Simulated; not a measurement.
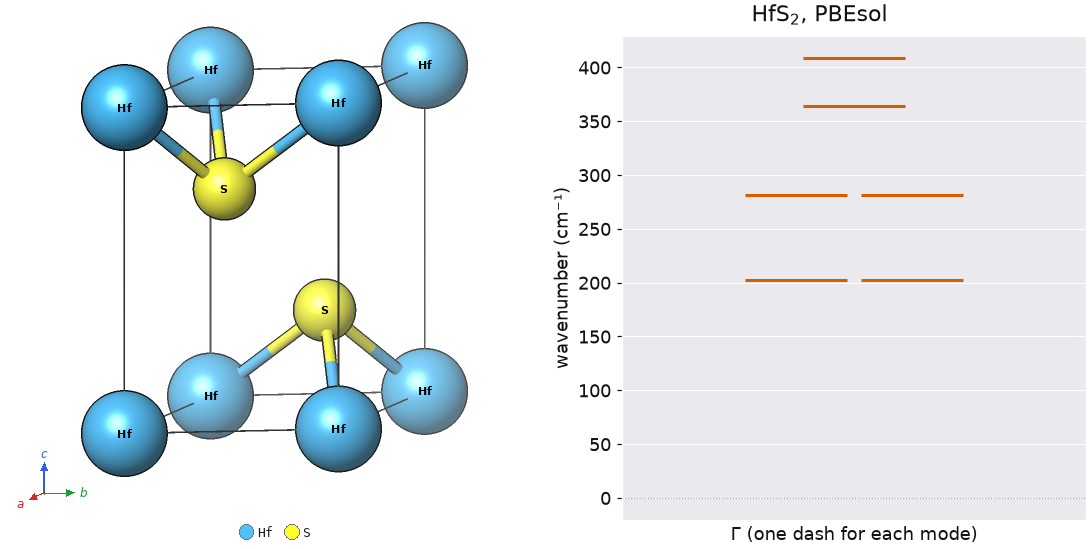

The figure shows the zone-centre optical phonon frequencies (the three acoustic modes are left out) for HfS₂, space group P-3m1 (No. 164). The conventional cell is drawn beside the plot.

Structure:
```yaml
crystal:
  lattice:
    - [3.34303, 0.00000, 0.00000]
    - [-1.67152, 2.89515, 0.00000]
    - [0.00000, 0.00000, 5.15172]
  atoms:
    - { symbol: Hf, position: [0.00000, 0.00000, 0.00000] }
    - { symbol: S, position: [0.66667, 0.33333, 0.70751] }
    - { symbol: S, position: [0.33333, 0.66667, 0.29249] }
```

Method: harmonic phonon frequencies at the zone centre with atoms at rest in the given cell, without the long-range term of polar modes, the three translations left out, imaginary frequencies are negative; plane waves with PAW datasets, Γ-centred k mesh. Level: PBEsol, no spin polarisation.

wave cutoff 420 eV; k mesh 12×12×8; occupations Fermi–Dirac; smearing width 0.15 eV; pressure 20 GPa; phonon method linear response.

> Is the structure dynamically stable by these modes?

No frequency is imaginary, so the structure is stable to these displacements (zone-boundary modes weren't tested here).

> Where does the highest mode lie?

The highest mode lies at 408.8 cm⁻¹.

> List the optical modes with their degeneracies.

202.3 (×2), 281.3 (×2), 364.2, 408.8 cm⁻¹.

Note: metal sensitive to the k mesh.

The PBEsol phonon run behind this took 79 s of wall time on one thread of Intel Xeon Platinum 8488C (Sapphire Rapids), with a peak memory of 1.4 GiB. The command was `dft run input.yaml --threads 1 --pin off --max-ram 3072MiB --backend cpu --events-out ev --progress --plain --runs-dir out`. The host was shared, and the program was a development build.
